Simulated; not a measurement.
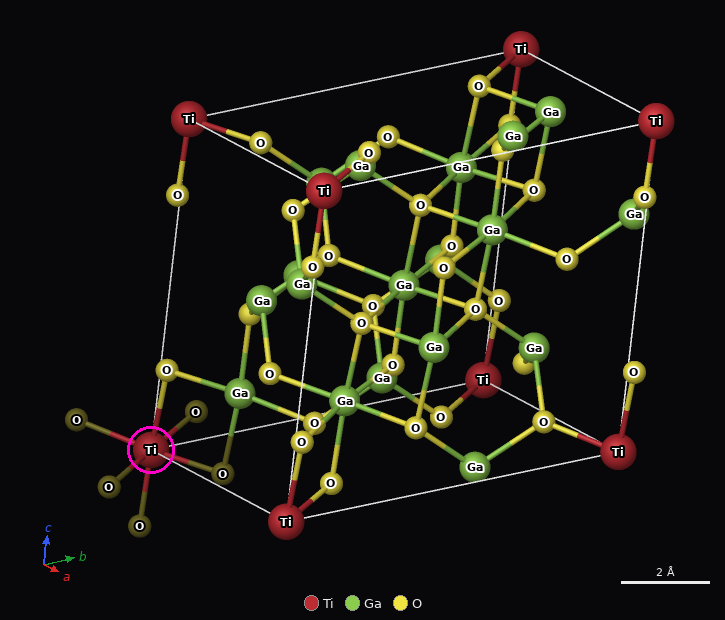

Ball-and-stick representation of a periodic structure, projected slightly off an axis. Lines trace the edges of the simulation cell. The neighbours of the ringed atom that lie outside the box are added in fainter colours.

Size of the cell: a = 7.64 Å, b = 7.76 Å, c = 8.52 Å, α = 72.52°, β = 75.43°, γ = 67.19°.

Bonding distances used: Ga–O up to 2.35 Å, O–Ti up to 2.94 Å (cut-off distances).

The composition is TiGa₁₅O₂₄.

Describe the bonded network.

Answer. The bonds build a three-dimensional framework.

One atom is circled. What is it, and what surrounds it?

Answer. It is the only titanium atom in the cell, bonded to six O in a distorted octahedral arrangement at about 1.9 to 2.1 Å.

The structure comes from a structure listed in the Materials Project, repeated into a supercell with a point defect put in. The atoms were relaxed in a fixed cell with DFT PBE, scalar-relativistic, plane waves, PAW.

Cost: the PBE relaxation behind this (40 atoms in its input) took 82 s on 8 threads of Arm Neoverse V1, with a peak memory of 2.1 GiB. The host was shared, and the program was a development build.
